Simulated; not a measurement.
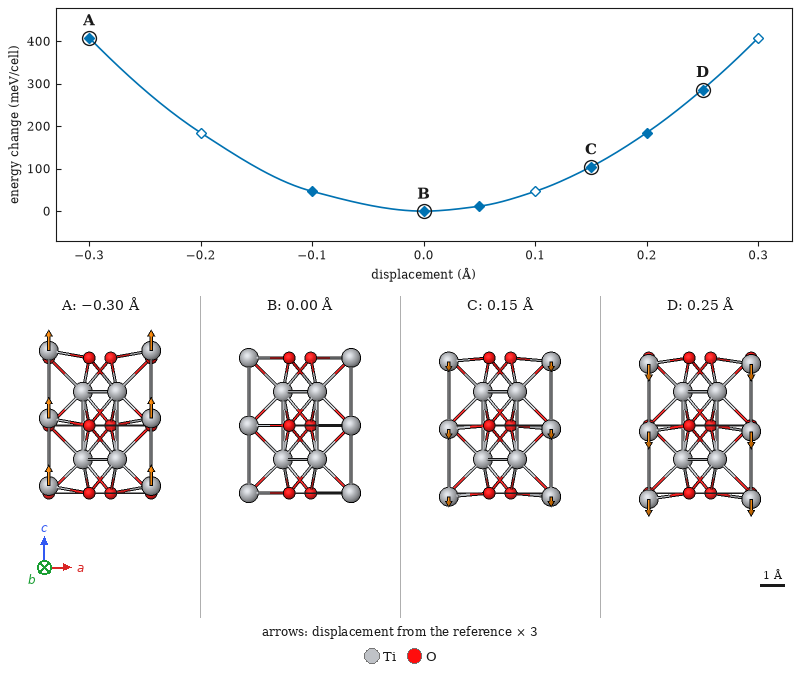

A scan of solid TiO (P-62m): a Ti atom (one in each cell of 6 atoms) is moved towards the nearest copy of atom 3 (Ti) at 2.836 Å, all else fixed. The lettered frames are marked on the plot. Hollow markers are points alike by symmetry, not computed again. Style: ball-and-stick. Shown: the cell of the calculation, repeated 1 × 2 × 2 with one cell outlined, along the b axis. Orange arrows: displacements from the reference.

All numbers below come from an electronic-structure code, DFT PBEsol, scalar-relativistic, plane waves, PAW. Settings: plane-wave cutoff 420 eV; k-point mesh 12 × 12 × 16; occupations gaussian; smearing width 0.15 eV; no spin polarisation. Energies (free energies at the smearing named) are counted from the relaxed crystal.

What does the scan show?

Answer. The lowest computed point lies at the displacement 0.00 Å (0 meV/cell). At the ends of the scan the energy is 408 meV/cell (−0.30 Å) and 408 meV/cell (0.30 Å). A fit over the points gives a curvature at zero of about 9.3 eV/Å². The well is symmetric. At the highest point the shortest interatomic distance is 1.98 Å, against 1.96 Å in the reference. The distortion takes the space group from P-62m to P31m.

Timing: 7 of the runs behind this (PBEsol single point; inputs of 6 atoms) took 31 to 65 s of wall time each (median 47 s), on one thread of Arm Neoverse V1. Launch command: `dft run input.yaml --threads 1 --pin off --max-ram 2560MiB --backend cpu --events-out ev --progress --plain --runs-dir out`. The hosts were shared with other jobs. The program was a development build.
